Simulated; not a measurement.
# MgZnO2 (P3m1): equation of state

How stiff is MgZnO2 in PBE, and what volume does it want? The cell is scaled to several volumes.

All numbers are computed with an electronic-structure code; they aren't measurements. Logs are shortened: lines on timing, memory, paths and dates and some standing lists are left out, and cuts for length are marked.

## (1) The crystal as given

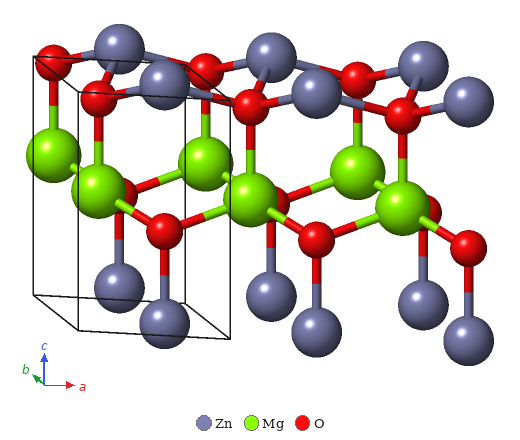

The structure, seen slightly off an axis (zinc blue, magnesium green, oxygen red).

The cell comes from a database or a generator and needn't be the stable form of this composition.

## (2) Single point, PBE, 11.58 Å³/atom (volume scaled by 0.94)

input.yaml

```yaml
crystal:
  lattice:
    - [3.2382189873, 0.0, 0.0]
    - [-1.6191094936, 2.804379906, 0.0]
    - [0.0, 0.0, 5.1027619989]
  atoms:
    - { symbol: Zn, position: [0.6666666667, 0.3333333333, 0.003184] }
    - { symbol: Mg, position: [0.3333333333, 0.6666666667, 0.49674] }
    - { symbol: O, position: [0.6666666667, 0.3333333333, 0.389344] }
    - { symbol: O, position: [0.3333333333, 0.6666666667, 0.882732] }
hamiltonian:
  xc: pbe
  pseudopotentials: { kind: paw }
kpoints:
  mp_grid: { grid: [9, 9, 5] }
scf:
  occupations: { method: fermi_dirac, width: 0.05 }
output:
  forces: true
  stress: true
  eigenvalues: true
  write_density: true
  write_potential: true
  elf: true
  volumetric_format: npy
```

Potentials or basis: built-in PAW.

Run with:

```console
> dft run input.yaml --threads 2 --pin off --max-ram 5120MiB --backend cpu --events-out ev --progress --plain --runs-dir out
```

Standard output:

```text
Warning: RAYON_NUM_THREADS=2 ignored (pool sized by the plan → 2); use --threads N
Engine: dft, x86_64-unknown-linux-gnu
Pseudopotentials: kind: paw
Pseudopotential: Zn, paw, valence charge 12, recommended cutoff 420 eV (normal), Zn.paw
Pseudopotential: Mg, paw, valence charge 10, recommended cutoff 420 eV (normal), Mg.paw
Pseudopotential: O, paw, valence charge 6, recommended cutoff 420 eV (normal), O.paw
Functional definition: PBE
  parameter kappa = 0.804
  parameter beta = 0.06672455060314922
  exchange = pbe_x(kappa = kappa, mu = beta*pi^2/3)
  correlation = pbe_c(beta = beta)
Crystal: 4 atoms, lattice volume = 46.339 Å³
Basis set: ecut = 420 eV, 929 PW (Γ), exchange–correlation on 48×48×72 points (8 copies of the dense FFT grid, shifted against one another)
Bands: 21, of which v1, the nominal top of the filled ones, is band 17 counted from 1 (16 counted from 0)
Symmetry: 6 space group operations
Space group: P3m1 (ITA 156), of the structure as read, at distance tolerance 3.6e-5 Å
k-points: 50 of 405 (time reversal used)
Non-local potential: Zn, projectors of the file, l = 0: 2, l = 1: 2, l = 2: 3, l = 3: 1
Non-local potential: Mg, projectors of the file, l = 0: 3, l = 1: 2, l = 2: 1
Non-local potential: O, projectors of the file, l = 0: 2, l = 1: 2, l = 2: 1
PAW form: soft (Blöchl's): semilocal exchange-correlation on the pseudo side does not see the compensation charge
PAW one-centre angular grid: Zn, 590 points (default); XC on 64 Gauss nodes
PAW one-centre angular grid: Mg, 110 points (default); XC on 64 Gauss nodes
PAW one-centre angular grid: O, 110 points (default); XC on 64 Gauss nodes
Initial density: superposition of atomic densities (neutral atoms: chi_scale 0, normalization atom), corrected by the library's trained network
Initial wavefunctions: pseudopotential atomic-orbital guess
Functional: x = pbe(κ = 0.804, μ = 0.2195149727645171), c = pbe(β = 0.06672455060314922)
SCF iter   1: F=—  HF=-6380.812792 eV  |F-HF|=—  |Δ(HF+E_count)|=         —  Δρ=1.24e-3  dr2=6.01e-4  ethr=1.77e-3  ⟨swp⟩=5.9  Hψ=5065  notcnv=0
preconditioner: auto → Resta (q_TF=auto, 2.591 Å⁻¹)  ε∞=5.3  [insulator: Δε(μ)=1.875 eV  Ē_g=13.470 eV  σ=0.050 eV  W_gap=1.00  n_scr=22 (ndim 8)  ℏωp=27.8 eV  f_vac=0.035  D(μ)=0.00/eV (n_scr^D=0)  ε∞_Penn≈5.3]
SCF iter   2: F=—  HF=-6380.812588 eV  |F-HF|=—  |Δ(HF+E_count)|=   2.05e-4  Δρ=5.78e-4  dr2=8.33e-5  ethr=1.77e-6  ⟨swp⟩=2.1  Hψ=2261  notcnv=0
SCF iter   3: F=—  HF=-6380.812690 eV  |F-HF|=—  |Δ(HF+E_count)|=   1.02e-4  Δρ=3.05e-4  dr2=3.53e-5  ethr=2.45e-7  ⟨swp⟩=2.0  Hψ=1713  notcnv=0
SCF iter   4: F=—  HF=-6380.812716 eV  |F-HF|=—  |Δ(HF+E_count)|=   2.61e-5  Δρ=1.20e-4  dr2=4.07e-6  ethr=1.04e-7  ⟨swp⟩=2.0  Hψ=1839  notcnv=0
SCF iter   5: F=—  HF=-6380.812715 eV  |F-HF|=—  |Δ(HF+E_count)|=   9.33e-7  Δρ=4.35e-5  dr2=8.55e-7  ethr=1.20e-8  ⟨swp⟩=2.0  Hψ=1600  notcnv=0
SCF iter   6: F=—  HF=-6380.812715 eV  |F-HF|=—  |Δ(HF+E_count)|=   8.72e-8  Δρ=3.16e-5  dr2=4.26e-7  ethr=2.52e-9  ⟨swp⟩=2.0  Hψ=1900  notcnv=0
SCF iter   7: F=-6380.812715 eV  HF=-6380.812715 eV  |F-HF|=1.46e-8  |Δ(HF+E_count)|=   8.06e-8  Δρ=8.69e-6  dr2=3.15e-8  ethr=2.94e-10  ⟨swp⟩=6.2  Hψ=7074  notcnv=0
SCF 1 converged in 7 iterations: F = -6380.812715 eV  dr2 = 3.15e-8
SCF converged after 7 iterations
Free energy (F): -6380.812715 eV
Harris-Foulkes:  -6380.812715 eV  (|F-HF|=1.46e-8)
Internal energy: -6380.812715 eV  (E = F + TS)
E sigma→0 (E₀):  -6380.812715 eV
Fermi energy:    7.628970 eV
--- Per-component energies (eV) ---
  E_band       = -293.646357
  E_kinetic    = 561.723231
  E_local      = -3850.557442  (includes V_loc(G=0)·N_el)
  E_nonlocal   = 810.706257
  E_hartree    = 1482.643707
  E_xc         = -315.138552
  E_vxc        = -279.633210  (∫ρ·V_xc dr)
  E_paw        = -2439.874517  (= ΣΔE_a)
  E_vpaw       = -501.183510  (= ΣTr[D̂ρ^β])
  E_aug_tail   = 0.004568  (compensation charges beyond the density's cutoff)
  E_ewald      = -2630.319968
  E_smearing   = -0.000000  (= −TS)
  E_closure    = -0.000000  (closes the sum)
  Σ components = -6380.812715   (vs F -6380.812715, Δ=0.00e0)
--- Forces (eV/Å), atoms counted from 1 ---
  atom   1  Zn     0.00000000     0.00000000     0.00180030
  atom   2  Mg    -0.00000000    -0.00000000    -0.01443039
  atom   3  O      0.00000000     0.00000000     0.05937033
  atom   4  O      0.00000000     0.00000000    -0.04674734
  max |Σ_I F_I| component: 7.10e-6 eV/Å
--- Stress (GPa, compression-positive) ---
        7.908728       0.000000      -0.000000
        0.000000       7.908728      -0.000000
       -0.000000      -0.000000       7.361880
  P = ⅓ Tr σ = 7.7264 GPa (77.264 kbar)
--- Band table (eV; the first three rows and the last of 50) ---
  k-point 0: bands = ["-65.8739", "-32.6514", "-32.6176", "-32.6176", "-10.9056", "-10.0238", "1.3435", "1.3435", "1.6584", "2.1998", "2.4523", "2.4523", "5.2446", "5.2446", "6.3902", "6.6411", "6.6411", "8.5101", "13.5938", "15.7305", "20.1589"]
  k-point 1: bands = ["-65.8739", "-32.6514", "-32.6176", "-32.6176", "-10.8431", "-10.0948", "1.3427", "1.3427", "1.4704", "2.4451", "2.4451", "2.5004", "5.2742", "5.2742", "5.9315", "6.6241", "6.6241", "9.1704", "13.0833", "16.2460", "20.0510"]
  k-point 2: bands = ["-65.8739", "-32.6515", "-32.6176", "-32.6176", "-10.7042", "-10.2474", "1.3033", "1.3409", "1.3409", "2.4336", "2.4336", "2.8841", "5.3229", "5.3229", "5.3595", "6.5939", "6.5939", "10.3278", "12.0793", "17.4201", "19.0685"]
  k-point 49: bands = ["-65.8716", "-32.6468", "-32.6461", "-32.6363", "-10.1381", "-9.7809", "1.4898", "1.7243", "1.8763", "2.2331", "2.4165", "2.7871", "3.3246", "3.9812", "4.5526", "5.3526", "5.7030", "14.5319", "14.9691", "15.1855", "15.6649"]
```

Wall time 1.6 s (2 threads of Intel Xeon 6975P-C (Granite Rapids), shared host); peak memory 0.42 GiB.

What came out:

| Item | Value |
| --- | --- |
| Free energy | -6380.8127 eV |
| Pressure | 7.7 GPa |
| Largest force | 0.059 eV/Å |
| Band gap on the k mesh | 1.87 eV, direct |

Caveat: odd divisions of the mesh miss points on the zone boundary, where band edges often lie, so the gap on the mesh can be too wide; the pressure holds a Pulay correction of +0.6 GPa for the finite cutoff.

## (3) Single point, PBE, 11.83 Å³/atom (volume scaled by 0.96)

Edit input.yaml of step 2 so:

```diff
@@ -2,5 +2,5 @@
   lattice:
-    - [3.2382189873, 0.0, 0.0]
-    - [-1.6191094936, 2.804379906, 0.0]
-    - [0.0, 0.0, 5.1027619989]
+    - [3.2610240978, 0.0, 0.0]
+    - [-1.6305120488, 2.824129711, 0.0]
+    - [0.0, 0.0, 5.1386981266]
   atoms:
@@ -21,5 +21 @@
   eigenvalues: true
-  write_density: true
-  write_potential: true
-  elf: true
-  volumetric_format: npy
```

Potentials or basis: built-in PAW.

Run with:

```console
> dft run input.yaml --threads 2 --pin off --max-ram 5120MiB --backend cpu --events-out ev --progress --plain --runs-dir out
```

It took 1.2 s on 2 threads of Intel Xeon 6975P-C (Granite Rapids), shared host; peak memory 0.42 GiB.

The run converged. Its results:

* Free energy: -6380.8504 eV
* Pressure: 4.6 GPa
* Largest force: 0.032 eV/Å
* Band gap on the k mesh: 1.82 eV, direct

Caveat: odd divisions of the mesh miss points on the zone boundary, where band edges often lie, so the gap on the mesh can be too wide; the pressure holds a Pulay correction of +0.6 GPa for the finite cutoff.

## (4) Single point, PBE, 12.08 Å³/atom (volume scaled by 0.98)

Edit input.yaml of step 3 so:

```diff
@@ -2,5 +2,5 @@
   lattice:
-    - [3.2610240978, 0.0, 0.0]
-    - [-1.6305120488, 2.824129711, 0.0]
-    - [0.0, 0.0, 5.1386981266]
+    - [3.2835146298, 0.0, 0.0]
+    - [-1.6417573149, 2.8436070831, 0.0]
+    - [0.0, 0.0, 5.1741385439]
   atoms:
```

Potentials or basis: built-in PAW.

Run with:

```console
> dft run input.yaml --threads 2 --pin off --max-ram 5120MiB --backend cpu --events-out ev --progress --plain --runs-dir out
```

Standard output:

```text
Warning: RAYON_NUM_THREADS=2 ignored (pool sized by the plan → 2); use --threads N
[... 10 set-up lines as earlier in the session ...]
[... 40 lines left out ...]
  E_paw        = -2440.087606  (= ΣΔE_a)
  E_vpaw       = -501.884757  (= ΣTr[D̂ρ^β])
  E_aug_tail   = 0.004583  (compensation charges beyond the density's cutoff)
  E_ewald      = -2594.035058
  E_smearing   = -0.000000  (= −TS)
  E_closure    = -0.000000  (closes the sum)
  Σ components = -6380.870221   (vs F -6380.870221, Δ=0.00e0)
--- Forces (eV/Å), atoms counted from 1 ---
  atom   1  Zn     0.00000000     0.00000000     0.02285121
  atom   2  Mg     0.00000000    -0.00000000    -0.00724677
  atom   3  O     -0.00000000     0.00000000     0.00295940
  atom   4  O     -0.00000000     0.00000000    -0.01856779
  max |Σ_I F_I| component: 3.94e-6 eV/Å
--- Stress (GPa, compression-positive) ---
        1.889781       0.000000      -0.000000
        0.000000       1.889781      -0.000000
       -0.000000      -0.000000       1.714003
  P = ⅓ Tr σ = 1.8312 GPa (18.312 kbar)
--- Band table (eV; the first three rows and the last of 50) ---
  k-point 0: bands = ["-66.4925", "-33.2677", "-33.2369", "-33.2369", "-11.1767", "-10.3687", "0.9514", "0.9514", "1.3056", "1.8164", "1.9478", "1.9478", "4.8168", "4.8168", "5.8726", "6.0859", "6.0859", "7.8566", "12.8509", "14.9868", "19.3571"]
  k-point 1: bands = ["-66.4925", "-33.2677", "-33.2369", "-33.2369", "-11.1192", "-10.4333", "0.9506", "0.9506", "1.1079", "1.9418", "1.9418", "2.1290", "4.8444", "4.8444", "5.4046", "6.0686", "6.0686", "8.5143", "12.3555", "15.4913", "19.2589"]
  k-point 2: bands = ["-66.4925", "-33.2678", "-33.2369", "-33.2369", "-10.9919", "-10.5723", "0.9348", "0.9491", "0.9491", "1.9322", "1.9322", "2.5284", "4.8202", "4.8906", "4.8906", "6.0388", "6.0388", "9.6469", "11.3796", "16.6484", "18.2767"]
  k-point 49: bands = ["-66.4907", "-33.2640", "-33.2604", "-33.2525", "-10.4753", "-10.1478", "1.1083", "1.3265", "1.4706", "1.8759", "1.9181", "2.2557", "2.9900", "3.5175", "4.0934", "4.9002", "5.2169", "13.9367", "14.3178", "14.3600", "14.9555"]
```

Wall time 1.2 s (2 threads of Intel Xeon 6975P-C (Granite Rapids), shared host); peak memory 0.42 GiB.

What came out:

| Property | Result |
| --- | --- |
| Free energy | -6380.8702 eV |
| Pressure | 1.8 GPa |
| Largest force | 0.023 eV/Å |
| Band gap on the k mesh | 1.77 eV, direct |

Caveat: odd divisions of the mesh miss points on the zone boundary, where band edges often lie, so the gap on the mesh can be too wide; the pressure holds a Pulay correction of +0.6 GPa for the finite cutoff.

## (5) Single point, PBE, 12.32 Å³/atom

Edit input.yaml of step 4 so:

```diff
@@ -2,5 +2,5 @@
   lattice:
-    - [3.2835146298, 0.0, 0.0]
-    - [-1.6417573149, 2.8436070831, 0.0]
-    - [0.0, 0.0, 5.1741385439]
+    - [3.3057012125, 0.0, 0.0]
+    - [-1.6528506062, 2.8628212273, 0.0]
+    - [0.0, 0.0, 5.2091]
   atoms:
@@ -21 +21,5 @@
   eigenvalues: true
+  write_density: true
+  write_potential: true
+  elf: true
+  volumetric_format: npy
```

Run with:

```console
> dft run input.yaml --threads 2 --pin off --max-ram 5120MiB --backend cpu --events-out ev --progress --plain --runs-dir out
```

It took 1.8 s on 2 threads of Intel Xeon 6975P-C (Granite Rapids), shared host; peak memory 0.43 GiB.

The run converged. Its results:

```
Free energy            : -6380.8736 eV
Pressure               : -0.7 GPa
Largest force          : 0.033 eV/Å
Band gap on the k mesh : 1.72 eV, direct
```

Caveat: odd divisions of the mesh miss points on the zone boundary, where band edges often lie, so the gap on the mesh can be too wide; the pressure holds a Pulay correction of +0.6 GPa for the finite cutoff.

## (6) Single point, PBE, 12.57 Å³/atom (volume scaled by 1.02)

Edit input.yaml of step 5 so:

```diff
@@ -2,5 +2,5 @@
   lattice:
-    - [3.3057012125, 0.0, 0.0]
-    - [-1.6528506062, 2.8628212273, 0.0]
-    - [0.0, 0.0, 5.2091]
+    - [3.3275939115, 0.0, 0.0]
+    - [-1.6637969557, 2.8817808608, 0.0]
+    - [0.0, 0.0, 5.2435983564]
   atoms:
@@ -21,5 +21 @@
   eigenvalues: true
-  write_density: true
-  write_potential: true
-  elf: true
-  volumetric_format: npy
```

Potentials or basis: built-in PAW.

Run with:

```console
> dft run input.yaml --threads 2 --pin off --max-ram 5120MiB --backend cpu --events-out ev --progress --plain --runs-dir out
```

Wall time 1.4 s (2 threads of Intel Xeon 6975P-C (Granite Rapids), shared host); peak memory 0.4 GiB.

The run converged. Its results:

```yaml
Free_energy: -6380.8624 eV
Pressure: -2.9 GPa
Largest_force: 0.042 eV/Å
Band_gap_on_the_k_mesh: 1.68 eV, direct
```

Caveat: odd divisions of the mesh miss points on the zone boundary, where band edges often lie, so the gap on the mesh can be too wide; the pressure holds a Pulay correction of +0.6 GPa for the finite cutoff.

## (7) Single point, PBE, 12.82 Å³/atom (volume scaled by 1.04)

Edit input.yaml of step 6 so:

```diff
@@ -2,5 +2,5 @@
   lattice:
-    - [3.3275939115, 0.0, 0.0]
-    - [-1.6637969557, 2.8817808608, 0.0]
-    - [0.0, 0.0, 5.2435983564]
+    - [3.3492022697, 0.0, 0.0]
+    - [-1.6746011348, 2.9004942479, 0.0]
+    - [0.0, 0.0, 5.2776486504]
   atoms:
```

Run with:

```console
> dft run input.yaml --threads 2 --pin off --max-ram 5120MiB --backend cpu --events-out ev --progress --plain --runs-dir out
```

Wall time 1.4 s (2 threads of Intel Xeon 6975P-C (Granite Rapids), shared host); peak memory 0.43 GiB.

Results (log left out):

```yaml
Free_energy: -6380.8379 eV
Pressure: -5.0 GPa
Largest_force: 0.062 eV/Å
Band_gap_on_the_k_mesh: 1.63 eV, direct
```

Caveat: odd divisions of the mesh miss points on the zone boundary, where band edges often lie, so the gap on the mesh can be too wide; the pressure holds a Pulay correction of +0.5 GPa for the finite cutoff.

## (8) Single point, PBE, 13.06 Å³/atom (volume scaled by 1.06)

Edit input.yaml of step 7 so:

```diff
@@ -2,5 +2,5 @@
   lattice:
-    - [3.3492022697, 0.0, 0.0]
-    - [-1.6746011348, 2.9004942479, 0.0]
-    - [0.0, 0.0, 5.2776486504]
+    - [3.3705353434, 0.0, 0.0]
+    - [-1.6852676716, 2.9189692317, 0.0]
+    - [0.0, 0.0, 5.3112651533]
   atoms:
```

Run with:

```console
> dft run input.yaml --threads 2 --pin off --max-ram 5120MiB --backend cpu --events-out ev --progress --plain --runs-dir out
```

It took 1.4 s on 2 threads of Intel Xeon 6975P-C (Granite Rapids), shared host; peak memory 0.43 GiB.

Results (log left out):

```
Free energy            : -6380.8015 eV
Pressure               : -6.8 GPa
Largest force          : 0.079 eV/Å
Band gap on the k mesh : 1.58 eV, direct
```

Caveat: odd divisions of the mesh miss points on the zone boundary, where band edges often lie, so the gap on the mesh can be too wide; the pressure holds a Pulay correction of +0.5 GPa for the finite cutoff.

## (9) Equation of state, PBE

Potentials or basis: built-in PAW.

No new run: the results of the series are fitted here.

What came out:

- Equilibrium volume: 12.26 Å³/atom
- Bulk modulus at fixed shape and positions: 122 GPa
- Pressure derivative of the bulk modulus: 4.1

Energy against volume, from the lowest point:
| volume (Å³/atom) | energy (meV/atom) |
| --- | --- |
| 11.585 | 15.21 |
| 11.831 | 5.80 |
| 12.078 | 0.84 |
| 12.324 | 0.00 |
| 12.571 | 2.80 |
| 12.817 | 8.93 |
| 13.064 | 18.02 |

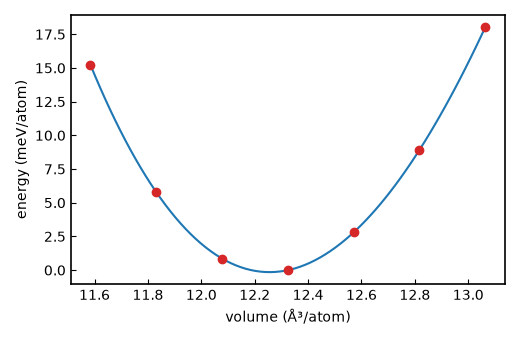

E(V) and its fit.

Caveat: the cell was scaled at fixed shape and fractional positions, which overstates the stiffness of a crystal with free parameters, most of all of layers and chains.
